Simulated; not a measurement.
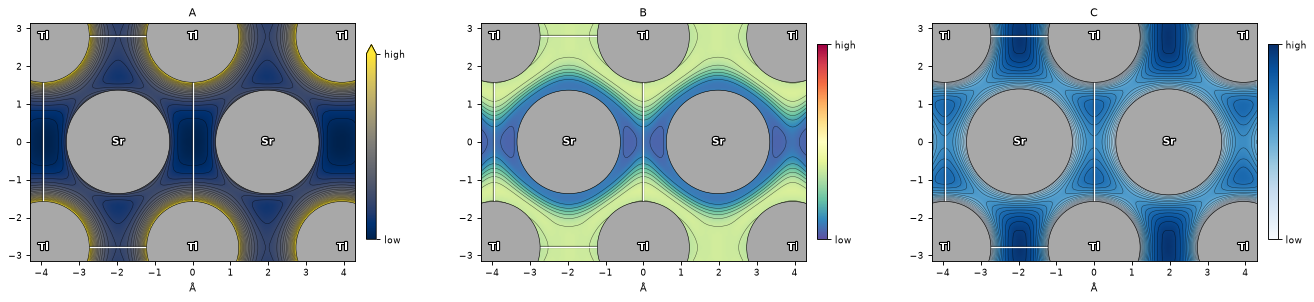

SrTl: 3 fields on the (110) plane of the conventional cell, with unlabelled colour scales. Grey discs cover the atomic cores.

Space group Pm-3m; computed pressure about 4 GPa in this cell.

All numbers below come from Kohn-Sham DFT of a periodic cell, PBE, built-in PAW.

### The panels show electron localisation function, electrostatic potential energy of an electron and valence pseudo-density in some order. Assign them.

Panel A: valence pseudo-density. Panel B: electron localisation function. Panel C: electrostatic potential energy of an electron (low next to the atoms, rising into the space between them). From the grid: Sr–Tl (3.42 Å): ρ at the midpoint is about 0.11 e/Å³; the ELF is about 0.20 at the midpoint and 0.10 at its lowest between the atoms: no shared electron pair shows on this line.

The PBE single point behind this (2 atoms in its input) took 0.42 s of wall time on 2 threads of AMD EPYC 9R45 (Zen 5), with a peak memory of 0.34 GiB. The host was shared, so the time is rough. The program was a development build.
